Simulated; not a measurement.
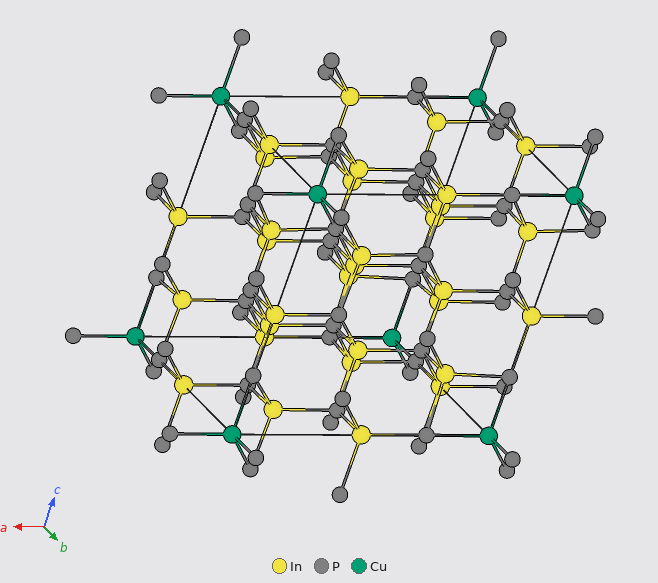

An orthographic ball-and-stick view of the structure, from a general direction. The box is the simulation cell; atoms on or close to its faces, edges and corners are drawn wherever they repeat. Some neighbours outside the box are added. Cell: a = 10.323 Å, b = 10.323 Å, c = 10.323 Å, α = 109.47°, β = 109.47°, γ = 109.47°.

Describe the arrangement of the atoms.

The formula is In16CuP16. Atoms per cell: 33 (16 In, 1 Cu, 16 P). Each In atom has four P in a tetrahedral arrangement at about 2.6 Å around it. Each Cu atom is coordinated by four P in a tetrahedral arrangement at about 2.5 Å. The bonds build a three-dimensional framework.

Starting structure: a structure listed in the Materials Project, repeated into a supercell with a point defect put in. The atoms were relaxed in a fixed cell with the program, DFT PBE, scalar-relativistic, plane waves, PAW.

Run time: the PBE relaxation behind this (33 atoms in its input) took 18 min of wall time on 4 threads of Intel Xeon Platinum 8259CL (Skylake/Cascade Lake), with a peak memory of 3.7 GiB. The host was shared with other jobs. The program was a development build.
